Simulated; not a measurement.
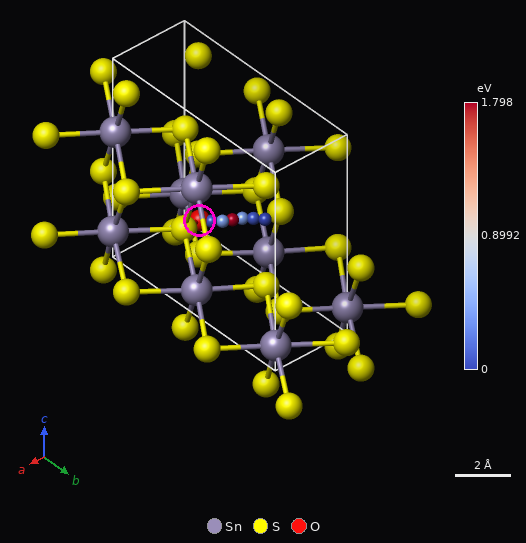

A search for the minimum-energy path of a defect cell of composition Sn₄S₈O (13 atoms in the cell) by the nudged elastic band. Images are numbered from 0 (start) to 6 (end). The start is drawn whole; smaller spheres mark the moving atoms (O) in the later images, joined by lines and coloured by the energy of the image relative to the start. Style: ball-and-stick. Shown: the simulation cell (origin moved), slightly off an axis. The moving atom is ringed, with any periodic copies. Bonds to atoms that aren't drawn are left out.

All numbers below come from an electronic-structure code, DFT PBE, scalar-relativistic, plane waves, PAW.

Input file:
```yaml
crystal:
  lattice:
    - [0.0, 0.0, -6.8276761507]
    - [-3.7031249148, 6.4140004992, 0.0]
    - [7.4062498296, 0.0, 0.0]
  atoms:
    - { symbol: Sn, position: [0.0079004276, 0.0048928089, 0.0097884968] }
    - { symbol: Sn, position: [-0.0030460589, 0.4999939633, -2.0278e-06] }
    - { symbol: Sn, position: [0.0079471879, 0.0049027224, 0.4951218104] }
    - { symbol: Sn, position: [0.0079586739, 0.4903050348, 0.4951540012] }
    - { symbol: S, position: [0.7835327009, 0.3324306955, 0.1676416766] }
    - { symbol: S, position: [0.7835280257, 0.8352122108, 0.1676244074] }
    - { symbol: S, position: [0.7835673219, 0.3324114233, 0.6647723944] }
    - { symbol: S, position: [0.7978575306, 0.8333826604, 0.6666686945] }
    - { symbol: S, position: [0.2285575735, 0.1666727033, 0.3333180745] }
    - { symbol: S, position: [0.215743036, 0.665032934, 0.3300373138] }
    - { symbol: S, position: [0.2157017923, 0.170004203, 0.8350351678] }
    - { symbol: S, position: [0.2157079064, 0.6650411804, 0.8350355784] }
    - { symbol: O, position: [0.5776532466, -0.166632138, -0.3333852333] }
basis:
  ecutwfc: 420
  xc_grid: 2
kpoints:
  mp_grid: { grid: [2, 2, 2], shift: [0.0, 0.0, 0.0] }
hamiltonian:
  xc: pbe
scf:
  occupations: { method: gaussian, width: 0.02 }
output:
  forces: true
neb:
  images: 5
  f_tol: 0.05
  max_iterations: 70
  order_check: false
  final_atoms:
    - { symbol: Sn, position: [-0.0079004276, -0.0048956879, 0.0048928089] }
    - { symbol: Sn, position: [-0.0079471879, 0.509780912, 0.0049027224] }
    - { symbol: Sn, position: [-0.0079586739, -0.0048489665, 0.4903050348] }
    - { symbol: Sn, position: [0.0030460589, 0.4999959912, 0.4999939633] }
    - { symbol: S, position: [0.7842982077, 0.3349690353, 0.170004203] }
    - { symbol: S, position: [0.7714424265, 0.8333546288, 0.1666727033] }
    - { symbol: S, position: [0.784256964, 0.3349956203, 0.665032934] }
    - { symbol: S, position: [0.7842920936, 0.830005602, 0.6650411804] }
    - { symbol: S, position: [0.2164672991, 0.1647890189, 0.3324306955] }
    - { symbol: S, position: [0.2164326781, 0.6676390289, 0.3324114233] }
    - { symbol: S, position: [0.2021424694, 0.1667139659, 0.8333826604] }
    - { symbol: S, position: [0.2164719743, 0.6675878033, 0.8352122108] }
    - { symbol: O, position: [0.4223467534, 0.1667530953, -0.166632138] }
```

Run as
```bash
dft run input.yaml --threads 4 --pin off --max-ram 8192MiB --backend cpu --events-out ev --progress --plain --runs-dir out
```

Describe the path and its energy.

Answer. The O atom travels furthest, 2.39 Å from end to end, along [−1 2 1], on a path that bends up to 0.22 Å away from the straight line. At the highest image its nearest neighbour (S) is 1.96 Å away, against 1.50 Å at the start, and the surrounding atoms stand up to 0.30 Å off the mean of their end positions. Breaking: O–S (1.50 → 3.28 Å). Forming: O–S (3.28 → 1.50 Å). The two ends have the same energy, and the highest point, image 3, lies 1.80 eV above the start. The band is converged.

Limits of the set-up: the periodic images lie only 6.8 Å apart, so the values are limited by the cell's size.

Cost: 100 s on 4 threads of AMD EPYC 7R13 Processor (Zen 3), on a shared host, peak memory 1.5 GiB.
